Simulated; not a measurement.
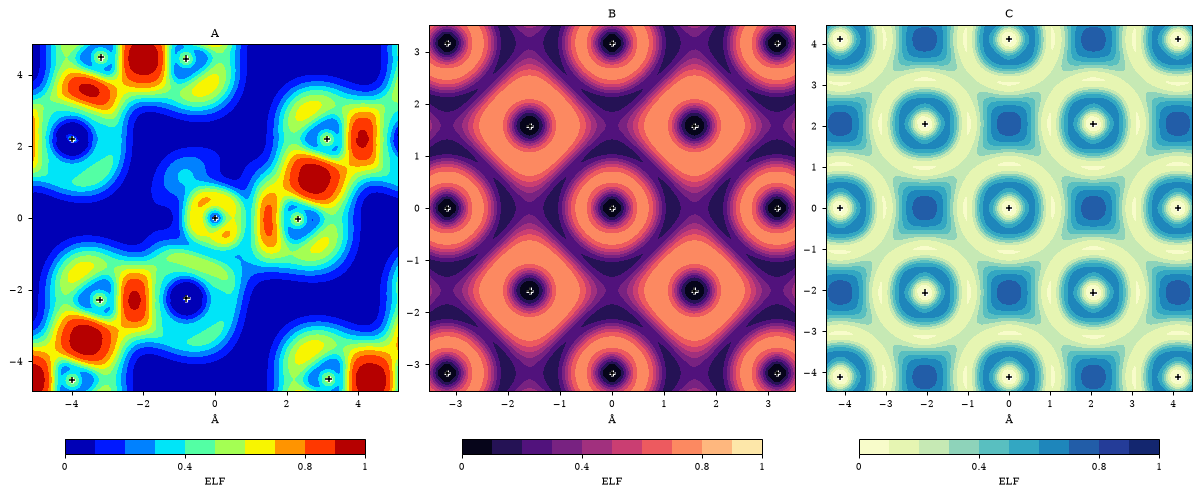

The electron localisation function of 3 systems, each on a plane through atoms (crosses mark nuclei in the plane).

Computed with DFT PBE, scalar-relativistic, plane waves, PAW.

System 1: Ti, the (001) plane of the conventional cell. Space group Fm-3m; computed without spin polarisation.

```
Ti
1.0
     4.11204    0.00000    0.00000
     0.00000    4.11204    0.00000
     0.00000    0.00000    4.11204
Ti
4
Direct
  0.00000 0.00000 0.00000
  0.50000 0.50000 0.00000
  0.50000 0.00000 0.50000
  0.00000 0.50000 0.50000
```

System 2: Si$_{27}$Ge$_{4}$Ru (cell charge −1, with a compensating background) (cell with a defect), the (11̄0) plane of the calculation cell. The program warned that a starting moment wasn't kept; spin-polarised, but the moments vanished.

```
CELL_PARAMETERS angstrom
-5.50071 5.50071 5.50071
5.50071 -5.50071 5.50071
5.50071 5.50071 -5.50071
ATOMIC_POSITIONS crystal
Ru 0.25433 0.25433 0.25433
Si 0.75306 0.75306 0.25290
Si 0.75306 0.25290 0.75306
Si 0.25290 0.75306 0.75306
Si 0.49973 0.74956 0.74956
Si 0.00049 0.25042 0.75041
Si 0.00049 0.75041 0.25042
Si 0.49447 0.25047 0.25047
Si 0.25047 0.25047 0.49447
Si 0.74956 0.74956 0.49973
Si 0.75041 0.25042 0.00049
Si 0.25042 0.75041 0.00049
Si 0.25047 0.49447 0.25047
Si 0.75041 0.00049 0.25042
Si 0.74956 0.49973 0.74956
Si 0.25042 0.00049 0.75041
Si 0.49927 0.74552 0.49927
Si 0.00123 0.24689 0.49982
Si 0.00024 0.74684 0.00024
Si 0.49982 0.24689 0.00123
Si 0.49927 0.49927 0.74552
Si 0.00024 0.00024 0.74684
Si 0.00123 0.49982 0.24689
Si 0.49982 0.00123 0.24689
Si 0.74552 0.49927 0.49927
Si 0.24689 0.00123 0.49982
Si 0.24689 0.49982 0.00123
Si 0.74684 0.00024 0.00024
Ge 0.99972 0.49946 0.49946
Ge 0.49946 0.99972 0.49946
Ge 0.49946 0.49946 0.99972
Ge 0.00383 0.00383 0.00383
```

System 3: TaC, the (100) plane of the conventional cell. Space group C2/m; a cell that goes back to a database of computed crystals (as listed there, or changed since), not necessarily the ambient phase.

Question: Match each panel to its system.

Answer: Panel A is system 2, Si$_{27}$Ge$_{4}$Ru: the plane holds Ru, Si and Ge. Si–Ru (2.31 Å): the ELF peaks at about 0.85 in the valence shell of Si, 0.8 Å from its nucleus, and is about 0.55 at the midpoint. Panel B is system 3, TaC: the plane holds Ta and C. Ta–C (2.24 Å): the ELF peaks at about 0.75 in the valence shell of C, 0.7 Å from its nucleus, and is about 0.25 at the midpoint. Panel C is system 1, Ti: the plane holds Ti. Ti–Ti (2.91 Å): the ELF is about 0.25 at the midpoint: no shared electron pair shows on this line.

Wall times: PBE single point (2 runs), 7 to 34 s each on one thread of Intel Xeon Platinum 8488C (Sapphire Rapids); PBE relaxation (32 atoms), 44 s on 4 threads of AMD EPYC 9R45 (Zen 5). Launch command of the longest: `dft run input.yaml --threads 4 --pin off --max-ram 10240MiB --backend cpu --events-out ev --progress --plain --runs-dir out`. The times give a sense of scale, and aren't a controlled comparison. The hosts were shared, so the times are rough. The program was a development build.
